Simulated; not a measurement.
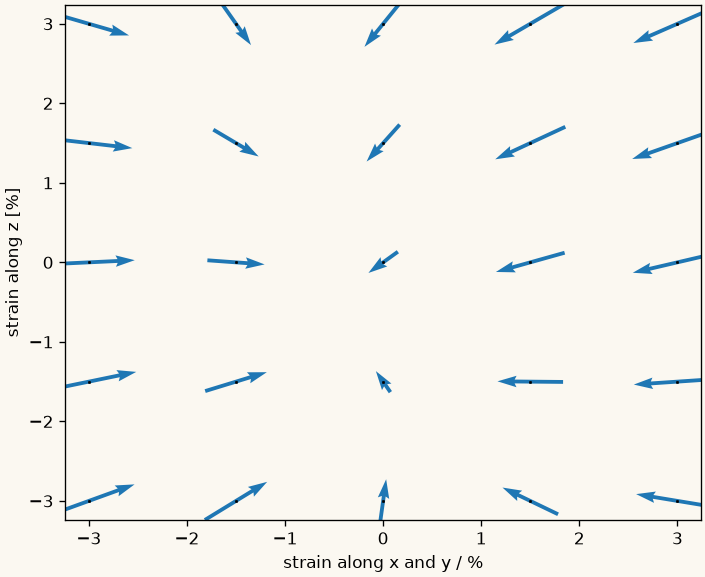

LiBr (P6_3mc, No. 186; 4 atoms in the cell). 
- The cell is strained homogeneously, by one strain along x and y and another along z, with fractional coordinates fixed (x along [1 0 0], z along [0 0 1] of the conventional cell).
- The first coordinate is: strain along x and y; the second: strain along z.
- The scan uses a 5 × 5 grid.
- Points are written as (first, second).
- The reference cell is the one listed in the database, not relaxed at this level.
- These are results of DFT PBEsol, scalar-relativistic, plane waves, PAW, not measurements. Settings: cutoff 420 eV, k-mesh 6×6×4 in the order of the run's cell vectors, gaussian smearing 0.05 eV, no spin polarisation.

Drawn: dots at the grid points, arrows along the force (downhill), their lengths compressed.

Q: The arrows alone are given. Where is the energy lowest?

A: The arrows converge at about (−0.3 %, −0.8 %) (read from the interpolated surface).

The energy map of the same scan:

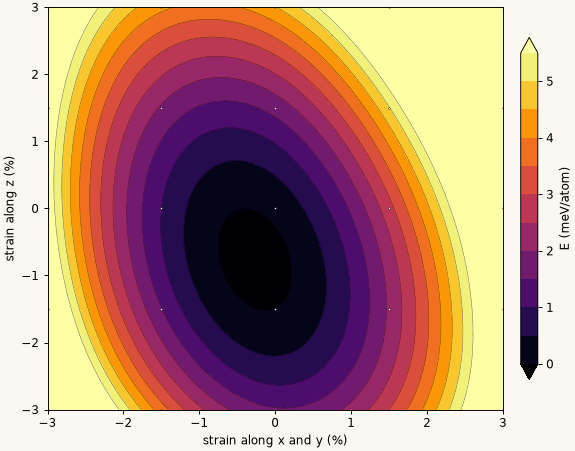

Energies are in meV/atom, from the lowest grid point; between grid points the surface is interpolated.
